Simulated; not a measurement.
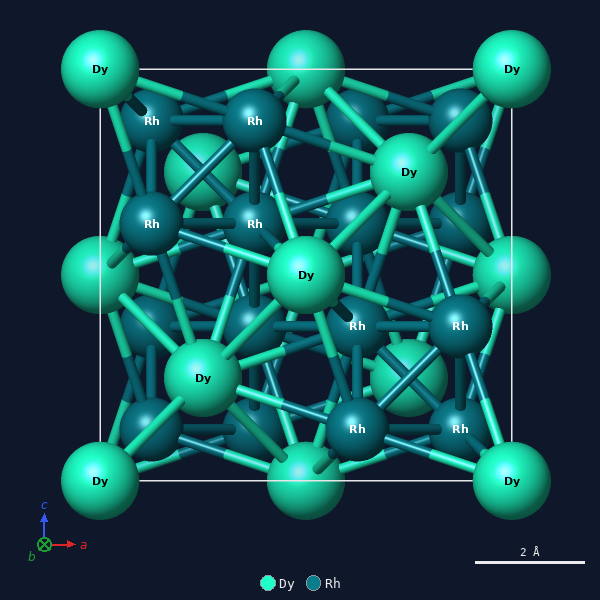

Ball-and-stick drawing of the structure, looking along the b axis. The conventional unit cell is drawn as a box.

Size of the cell: a = 7.56 Å, b = 7.56 Å, c = 7.56 Å, α = 90.00°, β = 90.00°, γ = 90.00°.

The composition is DyRh2.

### Give the crystal system and centring.

Face-centred cubic.

### What is the coordination of Rh?

Six Dy and six Rh (about 3.1 Å to Dy, 2.7 Å to Rh).

### Describe the bonded network.

The bonds build a three-dimensional framework.

Where the cell comes from: a structure as deposited in the Crystallography Open Database, scaled to 103.3 % of the listed volume. No relaxation was applied. It went into a calculation with the program.

At this level of theory the cell isn't at rest (stretched, at -7 GPa), so its distances can differ from those at equilibrium, the more so the softer the solid.

Timing: the run behind this (6 atoms in its input) took 8.6 min (wall time) on one thread (processor not recorded). Command: `dft run input.yaml --threads 1 --pin off --max-ram 2560MiB --backend cpu --events-out ev --progress --plain --runs-dir out`. The program was a development build.
